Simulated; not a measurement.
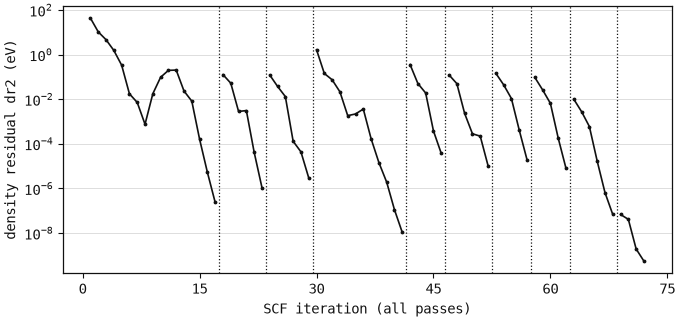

Figure. SCF iterations of a calculation: density residual dr2. The run: Si₃₂N (defect cell, 33 atoms in the cell), by DFT PBEsol, scalar-relativistic, plane waves, PAW; cutoff 420 eV, 3×3×3 k-mesh, Gaussian smearing of 0.02 eV, collinear spins. Each stretch between dotted lines is the SCF of one geometry step of a relaxation. dr2 is the charge part; the magnetisation has a residual of its own.

It converged, after 72 iterations in all. There are 10 passes, of 17, 6, 6, 12, 5, 6, 5, 5, 6 and 4 iterations. In pass 1 (steps counted along the axis), the residual falls unevenly and jumps up by a factor of two or more 3 times on the way down, most sharply at step 9 (by a factor of about 25). The first pass is the longest because it starts from scratch; later ones start from the previous geometry's density. The program keeps the magnetisation out of the quasi-Newton mixer until iteration 12 and then restarts the mixer with it. The relaxation met its thresholds. The residual starts near 40 and ends near 5 × 10⁻¹⁰ eV.

Run time: the PBEsol relaxation behind this (33 atoms in its input) took 8.5 min of wall time on 4 threads of Intel Xeon Platinum 8488C (Sapphire Rapids), with a peak memory of 2.5 GiB. The host was shared, and the program was a development build.
